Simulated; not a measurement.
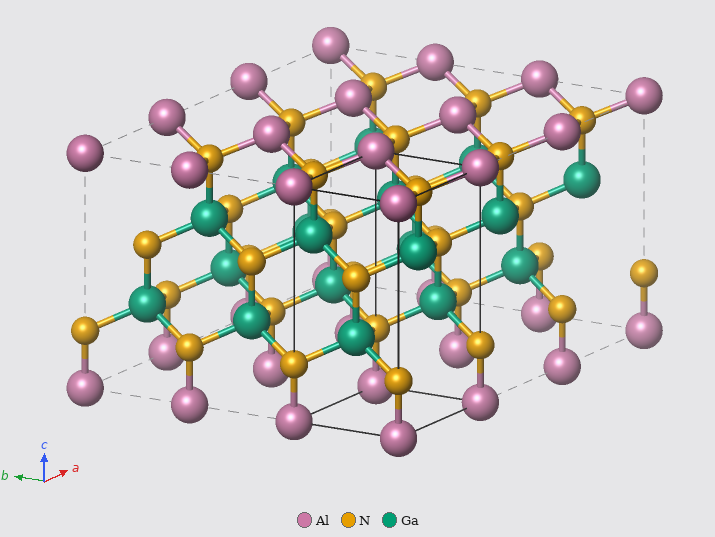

Crystal structure, ball-and-stick style, seen from a general direction. The drawing covers 3×3×1 cells, and the solid lines enclose one conventional unit cell.

AlGa2N3, space group P3m1 (No. 156), a = 3.15 Å, b = 3.15 Å, c = 7.72 Å, α = 90.00°, β = 90.00°, γ = 120.00°.

Setup: DFT r2SCAN, scalar-relativistic, plane waves, PAW; an energy cutoff of 500 eV, a 12×12×4 sampling of the Brillouin zone, Gaussian smearing of 0.02 eV, no spin polarisation.

Metal or not?

A semiconductor at this level, with a gap of 2.81 eV on the k-mesh (the true edges may lie between mesh points, so the gap can be somewhat smaller).

Starting structure: a structure based on an entry of the Materials Project. It is drawn as it came out of a relaxation with DFT r2SCAN, scalar-relativistic, plane waves, PAW.

Timing: the r2SCAN cell relaxation behind this (6 atoms in its input) took 38 s (wall time) on 2 threads of Intel Xeon Gold 6455B (Sapphire Rapids), with a peak memory of 0.64 GiB. The host was shared with other jobs. The program was a development build.
